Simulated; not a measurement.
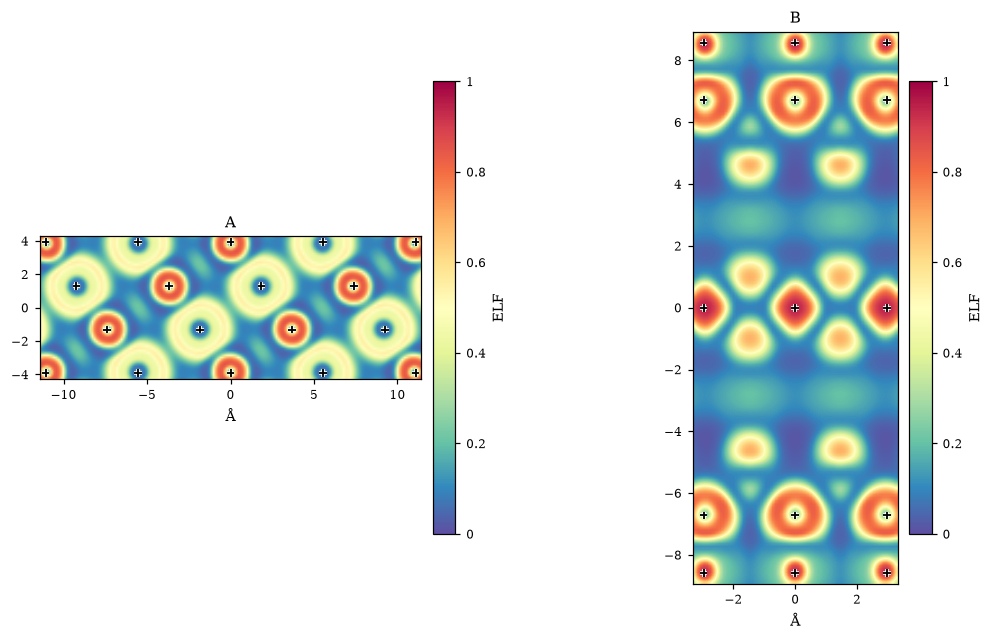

The ELF of 2 systems, each on a plane through atoms (crosses mark nuclei in the plane).

The calculation used DFT PBE+U, scalar-relativistic, plane waves, PAW.

System 1: GdBi, the (110) plane of the cell of the magnetic structure. Space group Fm-3m; started from the rocksalt prototype, which need not be the ambient phase; Hubbard U of 6 eV on Gd f only; spin-polarised.

System 2: CrCuO₂, the (010) plane of the conventional cell. Space group R-3m; started from the CrCuO2 prototype; computed pressure about 7 GPa in this cell; Hubbard U of 1.7 eV on Cr d and 4 eV on Cu d only; spin-polarised.

```
CELL_PARAMETERS angstrom
2.96825 0.00000 0.00000
-1.48412 2.57058 0.00000
0.00000 0.00000 17.15941
ATOMIC_POSITIONS crystal
Cr 0.33333 0.66667 0.16667
Cr 0.00000 0.00000 0.50000
Cr 0.66667 0.33333 0.83333
Cu 0.00000 0.00000 0.00000
Cu 0.66667 0.33333 0.33333
Cu 0.33333 0.66667 0.66667
O 0.00000 0.00000 0.10829
O 0.66667 0.33333 0.44162
O 0.33333 0.66667 0.77495
O 0.66667 0.33333 0.22505
O 0.33333 0.66667 0.55838
O 0.00000 0.00000 0.89171
```

Question: Which map belongs to which system?

Answer: Panel A is system 1, GdBi: the plane holds Gd and Bi. Gd–Bi (3.20 Å): the ELF peaks at about 0.55 in the valence shell of Bi, 1.4 Å from its nucleus, and drops to about 0.20 between the two atoms; no localised pair shows between them. Panel B is system 2, CrCuO₂: the plane holds Cr, Cu and O. Cu–O (1.86 Å): the ELF peaks at about 0.85 in the valence shell of O, 0.6 Å from its nucleus, and is about 0.25 at the midpoint (no localised pair shows between them).

Time and hardware: of two timed runs behind this (PBE+U single point; inputs of 4 atoms), the shorter took 8.2 s of wall time and the longer 14 s, on 4 threads of AMD EPYC 9R45 (Zen 5) or Intel Xeon Platinum 8259CL (Skylake/Cascade Lake). Launch command: `dft run input.yaml --threads 4 --pin off --max-ram 9216MiB --backend cpu --events-out ev --progress --plain --runs-dir out`. The hosts were shared, so the times are rough. The program was a development build.
